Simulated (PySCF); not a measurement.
# Density-of-states run of Rh (part 1 of 2)

System: Rh (Fm-3m, 1 atom in the cell).
Method: Kohn-Sham DFT of a periodic cell in Gaussian orbitals, PBE, DZVP-MOLOPT-SR/GTH-PBE (PySCF 2.14.0).

The structure derives from an entry of the Crystallography Open Database. Its volume is 0.92 times that of the source entry. The run did not end well. It belongs to a series of runs on one base structure; here: volume = 0.92.

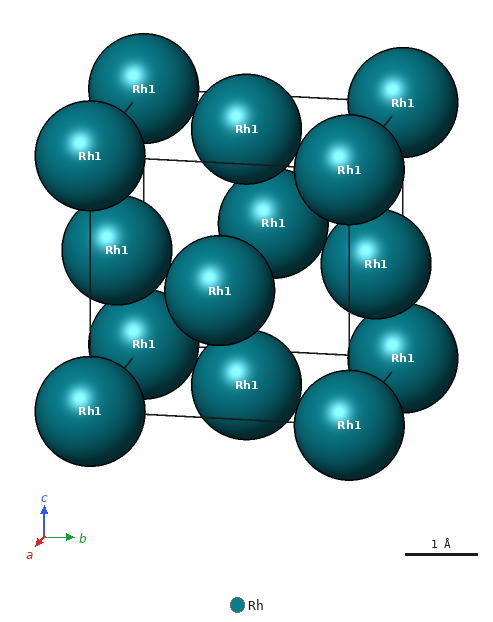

The structure as given in the input (spheres-only view of the cell 4 times as large as that of the calculation, set on its symmetry axes, seen slightly off an axis; atoms are numbered from 1 in the order of the input). An atom can appear more than once, as a periodic image.

### Input
```python
import json
import numpy as np
from pyscf.pbc import gto, scf, dft, df
from pyscf.pbc.tools import pyscf_ase
from ase.spacegroup import crystal

atoms = crystal(['Rh'], [[0.0, 0.0, 0.0]],
                spacegroup=225, setting=1, cellpar=[3.69165541, 3.69165541, 3.69165541, 90.0, 90.0, 90.0], primitive_cell=True)  # Fm-3m: Rh 4a
cell = pyscf_ase.cell_from_ase(atoms)
cell.basis = 'DZVP-MOLOPT-SR-GTH-q17'
cell.pseudo = 'GTH-PBE-q17'
cell.ke_cutoff = 94  # hartree
cell.exp_to_discard = 0.02
cell.precision = 1e-08
cell.space_group_symmetry = True
cell.symmorphic = False
cell.max_memory = 5880  # MB
cell.verbose = 4
cell.build()

res = {}
kpts = cell.make_kpts([6, 6, 6], space_group_symmetry=True, time_reversal_symmetry=True)
cell.space_group_symmetry = False  # the mesh holds the operations; no search on the supercells of the integral code
mf = dft.KRKS(cell, kpts, xc='pbe')
mf = mf.multigrid_numint()
mf = mf.smearing(sigma=0.00183747, method='fermi')  # hartree
mf.conv_tol = 1e-07
mf.max_cycle = 60

atoms.calc = pyscf_ase.PySCF(method=mf)
print('ASE energy = %.8f eV' % atoms.get_potential_energy())
mf = atoms.calc.method_scan
res.update(converged=bool(mf.converged), e_tot=mf.e_tot, nelec=cell.nelectron, nao=cell.nao, mesh=list(map(int, cell.mesh)), a=cell.lattice_vectors().tolist(), coords=cell.atom_coords().tolist(),
           mo_energy=[np.real(x).tolist() for x in mf.mo_energy], mo_occ=[np.real(x).tolist() for x in mf.mo_occ])
res.update(e_free=mf.e_free, e_zero=mf.e_zero)
res.update(kpts=kpts.kpts_scaled_ibz.tolist(), weights=kpts.weights_ibz.tolist())
res['parts'] = {k: float(np.real(v)) for k, v in mf.scf_summary.items() if np.isscalar(v)}
json.dump(res, open('results.json', 'w'))
if not mf.converged:
    raise SystemExit('SCF not converged')

print('levels (eV)')
for i, kp in enumerate(res['kpts'][:40]):
    print('k %7.4f %7.4f %7.4f  ' % tuple(kp), ' '.join('%.3f' % (x * 27.211386) for x in res['mo_energy'][i][:14]))

mf = mf.to_khf()  # unfold to the whole mesh
kpts = mf.kpts
# Mulliken populations
dm, s = np.asarray(mf.make_rdm1()), np.asarray(mf.get_ovlp())
sites = cell.aoslice_by_atom()[:, 2:]
tot = np.einsum('kij,kji->i', dm, s).real / len(kpts)
res['mulliken'] = [cell.atom_charge(i) - tot[a0:a1].sum() for i, (a0, a1) in enumerate(sites)]
print('Mulliken charges', np.round(res['mulliken'], 5))

# density of states, Gaussians of 0.15 eV
e = np.asarray(mf.mo_energy).real.reshape(1, -1) * 27.211386
ef = mf.get_fermi()
ef = np.max(ef) * 27.211386
x = np.arange(-15, 10.01, 0.1) + round(ef, 1)
dos = np.exp(-((x[:, None, None] - e) / 0.15) ** 2 / 2).sum(-1).T / (0.15 * np.sqrt(2 * np.pi) * len(kpts)) * 2
res.update(dos_e=x.tolist(), dos=dos.tolist())
for a, b in zip(x[::5], dos.T[::5]):
    print('%8.2f' % a, ' '.join('%9.4f' % y for y in b))
res['done'] = True
json.dump(res, open('results.json', 'w'))
```

Launched with:
```bash
OMP_NUM_THREADS=4 python -u run.py > log
```

### Log
```
UserWarning: Electron number 17 and spin 0 are not consistent in cell

  warnings.warn('Electron number %d and spin %d are not consistent '
Discarded 0 diffused primitive functions, 0 contracted functions

PySCF version 2.14.0

[INPUT] verbose = 4
[INPUT] num. atoms = 1
[INPUT] num. electrons = 17
[INPUT] charge = 0
[INPUT] spin (= nelec alpha-beta = 2S) = 0
[INPUT] symmetry False subgroup None
[INPUT] Mole.unit = angstrom
[INPUT] Symbol           X                Y                Z      unit          X                Y                Z       unit  Magmom
[INPUT]  1 Rh     0.000000000000   0.000000000000   0.000000000000 AA    0.000000000000   0.000000000000   0.000000000000 Bohr   0.0

nuclear repulsion = -94.9673019016382
number of shells = 4
number of NR pGTOs = 96
number of NR cGTOs = 26
basis = DZVP-MOLOPT-SR-GTH-q17
ecp = {}
lattice vectors  a1 [0.000000000, 3.488108836, 3.488108836]
                 a2 [3.488108836, 0.000000000, 3.488108836]
                 a3 [3.488108836, 3.488108836, 0.000000000]
dimension = 3
low_dim_ft_type = None
Cell volume = 84.879
exp_to_discard = 0.02
rcut = 32.1660158902112 (nimgs = [8 8 8])
precision = 1e-08
pseudo = GTH-PBE-q17
ke_cutoff = 94
    = [23 23 23] mesh (12167 PWs)
[Cell] Point group symbol:  m-3m
time reversal: False
k-points in IBZ                         weights
  0:  0.000000,  0.000000,  0.000000    1/216
  1:  0.500000,  0.500000,  0.000000    3/216
  2:  0.500000,  0.500000,  0.500000    4/216
  3:  0.666667,  0.666667,  0.000000    6/216
  4:  0.666667,  0.666667,  0.333333    12/216
  5:  0.666667,  0.666667,  0.666667    8/216
  6:  0.833333,  0.500000,  0.333333    12/216
  7:  0.833333,  0.500000,  0.500000    24/216
  8:  0.833333,  0.666667,  0.333333    24/216
  9:  0.833333,  0.666667,  0.500000    24/216
 10:  0.833333,  0.833333,  0.000000    6/216
 11:  0.833333,  0.833333,  0.166667    24/216
 12:  0.833333,  0.833333,  0.333333    24/216
 13:  0.833333,  0.833333,  0.500000    24/216
 14:  0.833333,  0.833333,  0.666667    12/216
 15:  0.833333,  0.833333,  0.833333    8/216
Create scanner for <class 'pyscf.pbc.scf.smearing.SmearingKsymAdaptedKRKS'>
Set new lattice vectors
[[0.         1.84582771 1.84582771]
 [1.84582771 0.         1.84582771]
 [1.84582771 1.84582771 0.        ]]
New geometry
   1 Rh     0.000000000000   0.000000000000   0.000000000000 AA    0.000000000000   0.000000000000   0.000000000000 Bohr
Discarded 0 diffused primitive functions, 0 contracted functions
time reversal: False
k-points in IBZ                         weights
  0:  0.000000,  0.000000,  0.000000    1/216
  1: -0.000000, -0.000000,  0.166667    1/216
  2: -0.000000, -0.000000,  0.333333    1/216
  3: -0.000000, -0.000000,  0.500000    1/216
  4: -0.000000, -0.000000,  0.666667    1/216
  5: -0.000000, -0.000000,  0.833333    1/216
  6:  0.000000,  0.166667,  0.000000    1/216
  7:  0.000000,  0.166667,  0.166667    1/216
  8:  0.000000,  0.166667,  0.333333    1/216
  9: -0.000000,  0.166667,  0.500000    1/216
 10: -0.000000,  0.166667,  0.666667    1/216
 11: -0.000000,  0.166667,  0.833333    1/216
 12:  0.000000,  0.333333,  0.000000    1/216
 13:  0.000000,  0.333333,  0.166667    1/216
 14:  0.000000,  0.333333,  0.333333    1/216
 15:  0.000000,  0.333333,  0.500000    1/216
 16:  0.000000,  0.333333,  0.666667    1/216
 17: -0.000000,  0.333333,  0.833333    1/216
 18:  0.000000,  0.500000,  0.000000    1/216
 19:  0.000000,  0.500000,  0.166667    1/216
 20:  0.000000,  0.500000,  0.333333    1/216
 21:  0.000000,  0.500000,  0.500000    1/216
 22:  0.000000,  0.500000,  0.666667    1/216
 23:  0.000000,  0.500000,  0.833333    1/216
 24:  0.000000,  0.666667,  0.000000    1/216
 25:  0.000000,  0.666667,  0.166667    1/216
 26:  0.000000,  0.666667,  0.333333    1/216
 27:  0.000000,  0.666667,  0.500000    1/216
 28:  0.000000,  0.666667,  0.666667    1/216
 29:  0.000000,  0.666667,  0.833333    1/216
 30:  0.000000,  0.833333,  0.000000    1/216
 31:  0.000000,  0.833333,  0.166667    1/216
 32:  0.000000,  0.833333,  0.333333    1/216
 33:  0.000000,  0.833333,  0.500000    1/216
 34:  0.000000,  0.833333,  0.666667    1/216
 35:  0.000000,  0.833333,  0.833333    1/216
 36:  0.166667,  0.000000,  0.000000    1/216
 37:  0.166667,  0.000000,  0.166667    1/216
 38:  0.166667,  0.000000,  0.333333    1/216
 39:  0.166667, -0.000000,  0.500000    1/216
 40:  0.166667, -0.000000,  0.666667    1/216
 41:  0.166667, -0.000000,  0.833333    1/216
 42:  0.166667,  0.166667,  0.000000    1/216
 43:  0.166667,  0.166667,  0.166667    1/216
 44:  0.166667,  0.166667,  0.333333    1/216
 45:  0.166667,  0.166667,  0.500000    1/216
 46:  0.166667,  0.166667,  0.666667    1/216
 47:  0.166667,  0.166667,  0.833333    1/216
 48:  0.166667,  0.333333,  0.000000    1/216
 49:  0.166667,  0.333333,  0.166667    1/216
 50:  0.166667,  0.333333,  0.333333    1/216
 51:  0.166667,  0.333333,  0.500000    1/216
 52:  0.166667,  0.333333,  0.666667    1/216
 53:  0.166667,  0.333333,  0.833333    1/216
 54:  0.166667,  0.500000,  0.000000    1/216
 55:  0.166667,  0.500000,  0.166667    1/216
 56:  0.166667,  0.500000,  0.333333    1/216
 57:  0.166667,  0.500000,  0.500000    1/216
 58:  0.166667,  0.500000,  0.666667    1/216
 59:  0.166667,  0.500000,  0.833333    1/216
 60:  0.166667,  0.666667,  0.000000    1/216
 61:  0.166667,  0.666667,  0.166667    1/216
 62:  0.166667,  0.666667,  0.333333    1/216
 63:  0.166667,  0.666667,  0.500000    1/216
 64:  0.166667,  0.666667,  0.666667    1/216
 65:  0.166667,  0.666667,  0.833333    1/216
 66:  0.166667,  0.833333,  0.000000    1/216
 67:  0.166667,  0.833333,  0.166667    1/216
 68:  0.166667,  0.833333,  0.333333    1/216
 69:  0.166667,  0.833333,  0.500000    1/216
 70:  0.166667,  0.833333,  0.666667    1/216
 71:  0.166667,  0.833333,  0.833333    1/216
 72:  0.333333,  0.000000,  0.000000    1/216
 73:  0.333333,  0.000000,  0.166667    1/216
 74:  0.333333,  0.000000,  0.333333    1/216
 75:  0.333333,  0.000000,  0.500000    1/216
 76:  0.333333,  0.000000,  0.666667    1/216
 77:  0.333333, -0.000000,  0.833333    1/216
 78:  0.333333,  0.166667,  0.000000    1/216
 79:  0.333333,  0.166667,  0.166667    1/216
 80:  0.333333,  0.166667,  0.333333    1/216
 81:  0.333333,  0.166667,  0.500000    1/216
 82:  0.333333,  0.166667,  0.666667    1/216
 83:  0.333333,  0.166667,  0.833333    1/216
 84:  0.333333,  0.333333,  0.000000    1/216
 85:  0.333333,  0.333333,  0.166667    1/216
 86:  0.333333,  0.333333,  0.333333    1/216
 87:  0.333333,  0.333333,  0.500000    1/216
 88:  0.333333,  0.333333,  0.666667    1/216
 89:  0.333333,  0.333333,  0.833333    1/216
 90:  0.333333,  0.500000,  0.000000    1/216
 91:  0.333333,  0.500000,  0.166667    1/216
 92:  0.333333,  0.500000,  0.333333    1/216
 93:  0.333333,  0.500000,  0.500000    1/216
 94:  0.333333,  0.500000,  0.666667    1/216
 95:  0.333333,  0.500000,  0.833333    1/216
 96:  0.333333,  0.666667,  0.000000    1/216
 97:  0.333333,  0.666667,  0.166667    1/216
 98:  0.333333,  0.666667,  0.333333    1/216
 99:  0.333333,  0.666667,  0.500000    1/216
100:  0.333333,  0.666667,  0.666667    1/216
101:  0.333333,  0.666667,  0.833333    1/216
102:  0.333333,  0.833333,  0.000000    1/216
103:  0.333333,  0.833333,  0.166667    1/216
104:  0.333333,  0.833333,  0.333333    1/216
105:  0.333333,  0.833333,  0.500000    1/216
106:  0.333333,  0.833333,  0.666667    1/216
107:  0.333333,  0.833333,  0.833333    1/216
108:  0.500000,  0.000000,  0.000000    1/216
109:  0.500000,  0.000000,  0.166667    1/216
110:  0.500000,  0.000000,  0.333333    1/216
111:  0.500000,  0.000000,  0.500000    1/216
112:  0.500000,  0.000000,  0.666667    1/216
113:  0.500000,  0.000000,  0.833333    1/216
114:  0.500000,  0.166667,  0.000000    1/216
115:  0.500000,  0.166667,  0.166667    1/216
116:  0.500000,  0.166667,  0.333333    1/216
117:  0.500000,  0.166667,  0.500000    1/216
118:  0.500000,  0.166667,  0.666667    1/216
119:  0.500000,  0.166667,  0.833333    1/216
120:  0.500000,  0.333333,  0.000000    1/216
121:  0.500000,  0.333333,  0.166667    1/216
122:  0.500000,  0.333333,  0.333333    1/216
123:  0.500000,  0.333333,  0.500000    1/216
124:  0.500000,  0.333333,  0.666667    1/216
125:  0.500000,  0.333333,  0.833333    1/216
126:  0.500000,  0.500000,  0.000000    1/216
127:  0.500000,  0.500000,  0.166667    1/216
128:  0.500000,  0.500000,  0.333333    1/216
129:  0.500000,  0.500000,  0.500000    1/216
130:  0.500000,  0.500000,  0.666667    1/216
131:  0.500000,  0.500000,  0.833333    1/216
132:  0.500000,  0.666667,  0.000000    1/216
133:  0.500000,  0.666667,  0.166667    1/216
134:  0.500000,  0.666667,  0.333333    1/216
135:  0.500000,  0.666667,  0.500000    1/216
136:  0.500000,  0.666667,  0.666667    1/216
137:  0.500000,  0.666667,  0.833333    1/216
138:  0.500000,  0.833333,  0.000000    1/216
139:  0.500000,  0.833333,  0.166667    1/216
140:  0.500000,  0.833333,  0.333333    1/216
141:  0.500000,  0.833333,  0.500000    1/216
142:  0.500000,  0.833333,  0.666667    1/216
143:  0.500000,  0.833333,  0.833333    1/216
144:  0.666667,  0.000000,  0.000000    1/216
145:  0.666667,  0.000000,  0.166667    1/216
146:  0.666667,  0.000000,  0.333333    1/216
147:  0.666667,  0.000000,  0.500000    1/216
148:  0.666667,  0.000000,  0.666667    1/216
149:  0.666667,  0.000000,  0.833333    1/216
150:  0.666667,  0.166667,  0.000000    1/216
151:  0.666667,  0.166667,  0.166667    1/216
152:  0.666667,  0.166667,  0.333333    1/216
153:  0.666667,  0.166667,  0.500000    1/216
154:  0.666667,  0.166667,  0.666667    1/216
155:  0.666667,  0.166667,  0.833333    1/216
156:  0.666667,  0.333333,  0.000000    1/216
157:  0.666667,  0.333333,  0.166667    1/216
158:  0.666667,  0.333333,  0.333333    1/216
159:  0.666667,  0.333333,  0.500000    1/216
160:  0.666667,  0.333333,  0.666667    1/216
161:  0.666667,  0.333333,  0.833333    1/216
162:  0.666667,  0.500000,  0.000000    1/216
163:  0.666667,  0.500000,  0.166667    1/216
164:  0.666667,  0.500000,  0.333333    1/216
165:  0.666667,  0.500000,  0.500000    1/216
166:  0.666667,  0.500000,  0.666667    1/216
167:  0.666667,  0.500000,  0.833333    1/216
168:  0.666667,  0.666667,  0.000000    1/216
169:  0.666667,  0.666667,  0.166667    1/216
170:  0.666667,  0.666667,  0.333333    1/216
171:  0.666667,  0.666667,  0.500000    1/216
172:  0.666667,  0.666667,  0.666667    1/216
173:  0.666667,  0.666667,  0.833333    1/216
174:  0.666667,  0.833333,  0.000000    1/216
175:  0.666667,  0.833333,  0.166667    1/216
176:  0.666667,  0.833333,  0.333333    1/216
177:  0.666667,  0.833333,  0.500000    1/216
178:  0.666667,  0.833333,  0.666667    1/216
179:  0.666667,  0.833333,  0.833333    1/216
180:  0.833333,  0.000000,  0.000000    1/216
181:  0.833333,  0.000000,  0.166667    1/216
182:  0.833333,  0.000000,  0.333333    1/216
183:  0.833333,  0.000000,  0.500000    1/216
184:  0.833333,  0.000000,  0.666667    1/216
185:  0.833333,  0.000000,  0.833333    1/216
186:  0.833333,  0.166667,  0.000000    1/216
187:  0.833333,  0.166667,  0.166667    1/216
188:  0.833333,  0.166667,  0.333333    1/216
189:  0.833333,  0.166667,  0.500000    1/216
190:  0.833333,  0.166667,  0.666667    1/216
191:  0.833333,  0.166667,  0.833333    1/216
192:  0.833333,  0.333333,  0.000000    1/216
```
